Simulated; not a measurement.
**What a change does: single-point calculation on CoO**

System: CoO (8 atoms in the cell).
Method of the first run: DFT, LDA, PAW, plane waves, scalar-relativistic.

The structure derives from an entry of the Crystallography Open Database. Text and figures count atoms from 1; the logs count them from 0 in places.

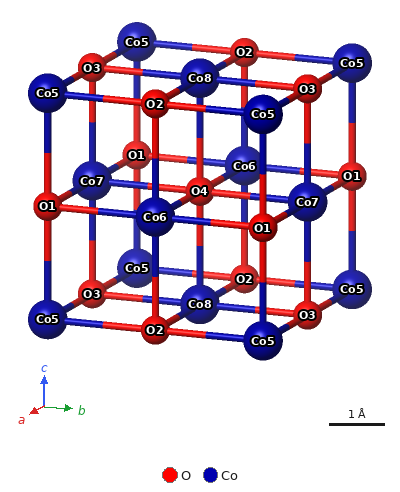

**Figure 1.** The input geometry (ball-and-stick view of the cell of the calculation, seen slightly off an axis; atoms are numbered from 1 in the order of the input). Near neighbours in the crystal (not all of them lie inside the picture): O has 6 Co at 2.13 Å; Co has 6 O at 2.13 Å.

**The input, the first run**
```yaml
crystal:
  lattice:
    - [4.258, 0.0, 0.0]
    - [0.0, 4.258, 0.0]
    - [0.0, 0.0, 4.258]
  atoms:
    - { symbol: O, position: [0.0, 0.0, 0.5] }
    - { symbol: O, position: [0.0, 0.5, 0.0] }
    - { symbol: O, position: [0.5, 0.0, 0.0] }
    - { symbol: O, position: [0.5, 0.5, 0.5] }
    - { symbol: Co, position: [0.0, 0.0, 0.0], spin: 3.0, spin_axis: [0.0, 0.0, 3.0] }
    - { symbol: Co, position: [0.0, 0.5, 0.5], spin: 3.0, spin_axis: [0.0, 0.0, -3.0] }
    - { symbol: Co, position: [0.5, 0.0, 0.5], spin: 3.0, spin_axis: [0.0, 0.0, 3.0] }
    - { symbol: Co, position: [0.5, 0.5, 0.0], spin: 3.0, spin_axis: [0.0, 0.0, -3.0] }
hamiltonian:
  xc: lda
  pseudopotentials: { kind: paw }
basis:
  ecutwfc: 420
kpoints:
  mp_grid: { grid: [3, 3, 3] }
scf:
  occupations: { method: fermi_dirac, width: 0.03 }
  lower_state_search: "off"
  max_iter: 150
output:
  forces: true
  stress: true
  write_density: true
  write_potential: true
  elf: true
  volumetric_format: npy
magnetization:
  noncollinear: true
```

Command:
```bash
dft run input.yaml --threads 4 --pin off --max-ram 9216MiB --backend cpu --events-out ev --progress --plain --runs-dir out
```

Hardware: 4 threads of Arm Neoverse V1, 24 GiB of memory available, shared host.

**Output, shortened to warnings, some set-up lines, iterations and results (the first run)**
```
Basis set: ecut = 420 eV, 1503 PW (Γ)
Symmetry: 64 space group operations + 64 with time reversal
k-points: 6 of 27
Initial density: superposition of atomic densities (chi_scale 0.1, normalization cell, long waves kept (reshape's long-wave potential 0.00 eV rms))
[...]
SCF iter   1: F=—  HF=-22476.960001 eV  |F-HF|=—  |Δ(HF+E_count)|=         —  Δρ=4.87e-1  dr2=1.53e2  dr2_m=3.02e1  ethr=1.00e-1  |M|=8.13e-17 ∫|m|=3.68e0 μB  |m|>n=0.0e0 …
SCF iter   2: F=—  HF=-22465.975039 eV  |F-HF|=—  |Δ(HF+E_count)|=    1.10e1  Δρ=1.71e-1  dr2=9.82e0  dr2_m=2.03e0  ethr=1.00e-1  |M|=1.22e-16 ∫|m|=1.05e1 μB  |m|>n=0.0e0 …
SCF iter   3: F=—  HF=-22463.883837 eV  |F-HF|=—  |Δ(HF+E_count)|=    2.09e0  Δρ=8.21e-2  dr2=1.85e0  dr2_m=5.01e-2  ethr=1.07e-2  |M|=1.83e-16 ∫|m|=1.01e1 μB  |m|>n=0.0e0 …
SCF iter   4: F=—  HF=-22464.660312 eV  |F-HF|=—  |Δ(HF+E_count)|=   7.76e-1  Δρ=7.50e-2  dr2=2.73e0  dr2_m=9.95e-1  ethr=2.01e-3  |M|=1.42e-16 ∫|m|=8.93e0 μB  |m|>n=0.0e0 …
SCF iter   5: F=—  HF=-22464.438490 eV  |F-HF|=—  |Δ(HF+E_count)|=   2.22e-1  Δρ=1.55e-2  dr2=9.80e-2  dr2_m=2.45e-2  ethr=1.19e-4  |M|=2.64e-16 ∫|m|=9.71e0 μB  |m|>n=0.0e0 …
[... 7 lines ...]
SCF iter  13: F=—  HF=-22464.626687 eV  |F-HF|=—  |Δ(HF+E_count)|=   1.28e-6  Δρ=2.46e-4  dr2=2.94e-5  dr2_m=1.07e-5  ethr=1.42e-7  |M|=4.06e-17 ∫|m|=1.01e1 μB  |m|>n=0.0e0 …
SCF iter  14: F=—  HF=-22464.626687 eV  |F-HF|=—  |Δ(HF+E_count)|=   3.10e-7  Δρ=1.57e-4  dr2=1.06e-5  dr2_m=1.77e-6  ethr=3.20e-8  |M|=1.42e-16 ∫|m|=1.01e1 μB  |m|>n=0.0e0 …
SCF iter  15: F=—  HF=-22464.626685 eV  |F-HF|=—  |Δ(HF+E_count)|=   1.48e-6  Δρ=3.16e-5  dr2=3.11e-7  dr2_m=1.48e-7  ethr=1.15e-8  |M|=2.03e-17 ∫|m|=1.01e1 μB  |m|>n=0.0e0 …
SCF iter  16: F=-22464.626686 eV  HF=-22464.626686 eV  |F-HF|=2.36e-8  |Δ(HF+E_count)|=   5.34e-8  Δρ=8.53e-6  dr2=3.76e-8  dr2_m=9.70e-9  ethr=3.38e-10  |M|=2.03e-17 …
SCF 1 converged in 16 iterations: F = -22464.626686 eV  dr2 = 3.76e-8
  Residual-converged pass: ⟨swp⟩=6.0  Hψ=2914  notcnv=0  max |occ|·‖R‖ = 9.8e-9 eV (tolerance 1.0e-8 eV)  dr2=3.79e-8  dr2_m=9.85e-9  dr2_onsite=1.73e-8  max |Δocc| = 2.1e-10
SCF converged after 16 iterations
Magnetization: |M| = 0.0000 μB,  M = (+0.0000, -0.0000, +0.0000) μB
Absolute magnetization: 10.1223 μB (∫|m|, with the PAW one-centre terms)
  site 0: m = (-0.0000, -0.0000, +0.1077) μB, |m| = 0.1077 μB  (R = 0.88 Å)
  site 1: m = (+0.0000, -0.0000, -0.1077) μB, |m| = 0.1077 μB  (R = 0.88 Å)
  site 2: m = (-0.0000, -0.0000, +0.1077) μB, |m| = 0.1077 μB  (R = 0.88 Å)
  site 3: m = (+0.0000, -0.0000, -0.1077) μB, |m| = 0.1077 μB  (R = 0.88 Å)
  site 4: m = (-0.0000, -0.0000, +2.2949) μB, |m| = 2.2949 μB  (R = 0.88 Å)
  site 5: m = (+0.0000, -0.0000, -2.2949) μB, |m| = 2.2949 μB  (R = 0.88 Å)
  site 6: m = (-0.0000, -0.0000, +2.2949) μB, |m| = 2.2949 μB  (R = 0.88 Å)
  site 7: m = (+0.0000, -0.0000, -2.2949) μB, |m| = 2.2949 μB  (R = 0.88 Å)
Free energy (F): -22464.626686 eV
Harris-Foulkes:  -22464.626686 eV  (|F-HF|=2.36e-8)
Internal energy: -22464.573810 eV  (E = F + TS)
E sigma→0 (E₀):  -22464.600248 eV
Entropy (-TS):   -0.052875 eV (-6.609 meV/atom)
Fermi energy:    13.552109 eV
--- Per-component energies (eV) ---
  E_band       = -1233.399813
  E_kinetic    = 2464.926950
  E_local      = -13743.987447  (includes V_loc(G=0)·N_el)
  E_nonlocal   = 2081.667094
  E_hartree    = 5623.778631
  E_xc         = -901.966831
  E_vxc        = -1167.183356  (∫ρ·V_xc dr)
  E_paw        = -6409.218543  (= ΣΔE_a)
  E_vpaw       = -2116.405253  (= ΣTr[D̂ρ^β])
  E_aug_tail   = 0.010060  (compensation charges beyond the density's cutoff)
  E_ewald      = -11581.844411
  E_core_change = 2.060688  (= ΣΔE_core)
  E_smearing   = -0.052875  (= −TS)
  E_closure    = 0.000000  (closes the sum)
  Σ components = -22464.626686   (vs F -22464.626686, Δ=0.00e0)
--- Forces (eV/Å), atoms counted from 1 ---
  atom   1  O     -0.00000000    -0.00000000    -0.00000000
  atom   2  O      0.00000000    -0.00000000    -0.00000000
  atom   3  O      0.00000000    -0.00000000     0.00000000
  atom   4  O      0.00000000    -0.00000000     0.00000000
  atom   5  Co     0.00000000    -0.00000000    -0.00000000
  atom   6  Co     0.00000000    -0.00000000    -0.00000000
  atom   7  Co     0.00000000    -0.00000000    -0.00000000
  atom   8  Co     0.00000000     0.00000000     0.00000000
  max |Σ_I F_I| component: 7.07e-29 eV/Å
--- Stress (GPa, compression-positive) ---
      -21.663186      -0.000000      -0.000000
        0.000000     -14.823023      -0.000000
       -0.000000      -0.000000     -21.663186
  P = ⅓ Tr σ = -19.3831 GPa (-193.831 kbar)
```

For the second run the input was changed thus:
```diff
-    - { symbol: Co, position: [0.0, 0.5, 0.5], spin: 3.0, spin_axis: [0.0, 0.0, -3.0] }
+    - { symbol: Co, position: [0.0, 0.5, 0.5], spin: 3.0, spin_axis: [0.0, 0.0, 3.0] }
-    - { symbol: Co, position: [0.5, 0.5, 0.0], spin: 3.0, spin_axis: [0.0, 0.0, -3.0] }
+    - { symbol: Co, position: [0.5, 0.5, 0.0], spin: 3.0, spin_axis: [0.0, 0.0, 3.0] }
```

How does the second run compare with the first run?

With the same functional and potentials, the second run lies 56.2 meV per atom lower. The net moment of the cell goes from 0.00 to 12.00 μB. The pressure goes from −19.38 to −17.90 GPa. The SCF takes 14 iterations against 16. The irreducible k-points go from 6 to 4. On the same kind of shared host the second run took about 0.61 times as long.

**Output, shortened to warnings, some set-up lines, iterations and results (the second run)**
```
Basis set: ecut = 420 eV, 1503 PW (Γ)
Symmetry: 192 space group operations + 192 with time reversal
k-points: 4 of 27
Initial density: superposition of atomic densities (chi_scale 0.1, normalization cell, long waves kept (reshape's long-wave potential 0.00 eV rms))
[...]
SCF iter   1: F=—  HF=-22476.866819 eV  |F-HF|=—  |Δ(HF+E_count)|=         —  Δρ=4.70e-1  dr2=1.43e2  dr2_m=3.00e1  ethr=1.00e-1  |M|=3.70e0 ∫|m|=3.71e0 μB  |m|>n=0.0e0 …
SCF iter   2: F=—  HF=-22466.155087 eV  |F-HF|=—  |Δ(HF+E_count)|=    1.07e1  Δρ=1.64e-1  dr2=9.62e0  dr2_m=3.68e0  ethr=1.00e-1  |M|=1.20e1 ∫|m|=1.20e1 μB  |m|>n=0.0e0 …
SCF iter   3: F=—  HF=-22463.873066 eV  |F-HF|=—  |Δ(HF+E_count)|=    2.28e0  Δρ=7.66e-2  dr2=1.97e0  dr2_m=5.87e-2  ethr=1.05e-2  |M|=1.20e1 ∫|m|=1.20e1 μB  |m|>n=0.0e0 …
SCF iter   4: F=—  HF=-22464.733666 eV  |F-HF|=—  |Δ(HF+E_count)|=   8.61e-1  Δρ=8.66e-2  dr2=2.76e0  dr2_m=1.33e0  ethr=2.14e-3  |M|=1.03e1 ∫|m|=1.03e1 μB  |m|>n=0.0e0 …
SCF iter   5: F=—  HF=-22464.723688 eV  |F-HF|=—  |Δ(HF+E_count)|=   9.98e-3  Δρ=2.83e-2  dr2=2.38e-2  dr2_m=1.42e-1  ethr=2.43e-5  |M|=1.20e1 ∫|m|=1.20e1 μB  |m|>n=0.0e0 …
[... 5 lines ...]
SCF iter  11: F=—  HF=-22465.076426 eV  |F-HF|=—  |Δ(HF+E_count)|=   6.09e-5  Δρ=1.20e-4  dr2=3.66e-6  dr2_m=2.43e-6  ethr=2.02e-7  |M|=1.20e1 ∫|m|=1.20e1 μB  |m|>n=0.0e0 …
SCF iter  12: F=—  HF=-22465.076428 eV  |F-HF|=—  |Δ(HF+E_count)|=   2.42e-6  Δρ=7.34e-5  dr2=2.01e-6  dr2_m=5.68e-8  ethr=3.97e-9  |M|=1.20e1 ∫|m|=1.20e1 μB  |m|>n=0.0e0 …
SCF iter  13: F=—  HF=-22465.076428 eV  |F-HF|=—  |Δ(HF+E_count)|=   1.24e-7  Δρ=2.57e-5  dr2=3.81e-7  dr2_m=1.40e-8  ethr=2.19e-9  |M|=1.20e1 ∫|m|=1.20e1 μB  |m|>n=0.0e0 …
SCF iter  14: F=-22465.076428 eV  HF=-22465.076428 eV  |F-HF|=5.11e-9  |Δ(HF+E_count)|=   6.44e-8  Δρ=3.28e-6  dr2=5.09e-9  dr2_m=1.73e-9  ethr=4.14e-10  |M|=1.20e1 …
SCF 1 converged in 14 iterations: F = -22465.076428 eV  dr2 = 5.09e-9
  Residual-converged pass: ⟨swp⟩=5.8  Hψ=1882  notcnv=0  max |occ|·‖R‖ = 9.9e-9 eV (tolerance 1.0e-8 eV)  dr2=6.77e-9  dr2_m=1.95e-9  dr2_onsite=2.71e-8  max |Δocc| = 6.8e-11
SCF converged after 14 iterations
Magnetization: |M| = 12.0000 μB,  M = (+0.0000, -0.0000, +12.0000) μB
Absolute magnetization: 12.0400 μB (∫|m|, with the PAW one-centre terms)
  site 0: m = (-0.0000, +0.0000, +0.3652) μB, |m| = 0.3652 μB  (R = 0.88 Å)
  site 1: m = (-0.0000, +0.0000, +0.3652) μB, |m| = 0.3652 μB  (R = 0.88 Å)
  site 2: m = (-0.0000, +0.0000, +0.3652) μB, |m| = 0.3652 μB  (R = 0.88 Å)
  site 3: m = (-0.0000, +0.0000, +0.3652) μB, |m| = 0.3652 μB  (R = 0.88 Å)
  site 4: m = (+0.0000, -0.0000, +2.5119) μB, |m| = 2.5119 μB  (R = 0.88 Å)
  site 5: m = (+0.0000, -0.0000, +2.5119) μB, |m| = 2.5119 μB  (R = 0.88 Å)
  site 6: m = (+0.0000, -0.0000, +2.5119) μB, |m| = 2.5119 μB  (R = 0.88 Å)
  site 7: m = (+0.0000, -0.0000, +2.5119) μB, |m| = 2.5119 μB  (R = 0.88 Å)
Free energy (F): -22465.076428 eV
Harris-Foulkes:  -22465.076428 eV  (|F-HF|=5.11e-9)
Internal energy: -22465.025011 eV  (E = F + TS)
E sigma→0 (E₀):  -22465.050720 eV
Entropy (-TS):   -0.051416 eV (-6.427 meV/atom)
Fermi energy:    13.544604 eV
--- Per-component energies (eV) ---
  E_band       = -1240.166012
  E_kinetic    = 2463.884901
  E_local      = -13734.175328  (includes V_loc(G=0)·N_el)
  E_nonlocal   = 2079.260582
  E_hartree    = 5615.503655
  E_xc         = -902.194851
  E_vxc        = -1167.496785  (∫ρ·V_xc dr)
  E_paw        = -6407.530244  (= ΣΔE_a)
  E_vpaw       = -2112.658135  (= ΣTr[D̂ρ^β])
  E_aug_tail   = 0.009997  (compensation charges beyond the density's cutoff)
  E_ewald      = -11581.844411
  E_core_change = 2.060688  (= ΣΔE_core)
  E_smearing   = -0.051416  (= −TS)
  E_closure    = 0.000000  (closes the sum)
  Σ components = -22465.076428   (vs F -22465.076428, Δ=0.00e0)
--- Forces (eV/Å), atoms counted from 1 ---
  atom   1  O      0.00000000    -0.00000000     0.00000000
  atom   2  O      0.00000000     0.00000000    -0.00000000
  atom   3  O      0.00000000    -0.00000000    -0.00000000
  atom   4  O      0.00000000    -0.00000000     0.00000000
  atom   5  Co     0.00000000     0.00000000     0.00000000
  atom   6  Co     0.00000000    -0.00000000    -0.00000000
  atom   7  Co     0.00000000    -0.00000000    -0.00000000
  atom   8  Co     0.00000000    -0.00000000    -0.00000000
  max |Σ_I F_I| component: 1.50e-28 eV/Å
--- Stress (GPa, compression-positive) ---
      -17.899990       0.000000       0.000000
       -0.000000     -17.899990      -0.000000
        0.000000       0.000000     -17.899990
  P = ⅓ Tr σ = -17.9000 GPa (-179.000 kbar)
```

**The two runs side by side**

| quantity | the first run | the second run |
| --- | --- | --- |
| outcome | converged | converged |
| free energy per atom (eV) | −2808.0783 | −2808.1346 |
| energy per atom, smearing taken to zero (eV) | −2808.0750 | −2808.1313 |
| net moment of the cell (μB) | 0.00 | 12.00 |
| absolute moment of the cell (μB) | 10.12 | 12.04 |
| pressure (GPa) | −19.38 | −17.90 |
| largest force (eV/Å) | 0.000 | 0.000 |
| SCF iterations | 16 | 14 |
| irreducible k-points | 6 | 4 |
| plane waves at Γ | 1503 | 1503 |
| wall time (shared host) | 15 s | 8.9 s |

For both runs: The k-point mesh may be coarse for a cell of this size, so the results may not be converged.
